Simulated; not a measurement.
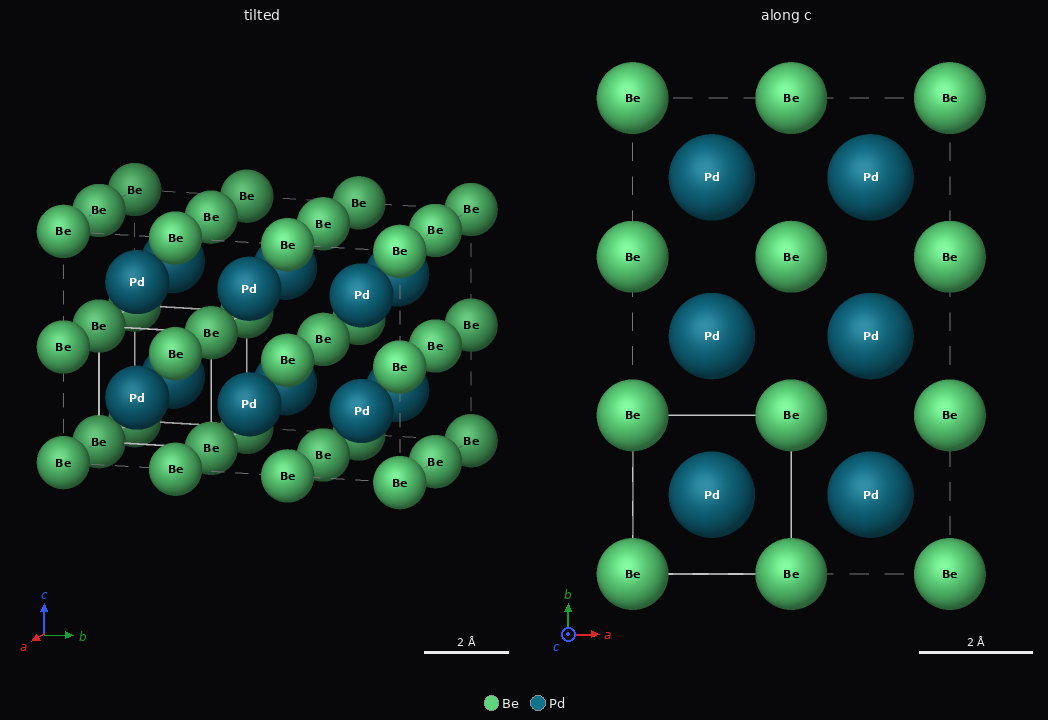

Figure: spheres-only view slightly off an axis and along the c axis. The structure is repeated 2×3×2 times; solid lines mark one conventional unit cell. Cell: a = 2.813 Å, b = 2.813 Å, c = 2.813 Å, α = 90.00°, β = 90.00°, γ = 90.00°.

- The compound is BePd.
- The lattice is primitive cubic and the space group Pm-3m (No. 221).
- Among the common structure types it is caesium chloride (CsCl, B2) type.
- Cell content 1 Be, 1 Pd; Z = 1.
- Each Be atom has eight Pd in a cubic arrangement at about 2.4 Å around it. Pd is coordinated by eight Be in a cubic arrangement at about 2.4 Å. Some metal-metal contacts may not be counted.

The structure comes from a structure as deposited in the Crystallography Open Database. Earlier steps of the study may have refined or changed the cell and positions. It went into a calculation with the program.

Timing: the r2SCAN single point behind this (2 atoms in its input) took 1.6 s on one thread of Arm Neoverse V2, with a peak memory of 0.31 GiB. The host was shared with other jobs. The program was a development build.
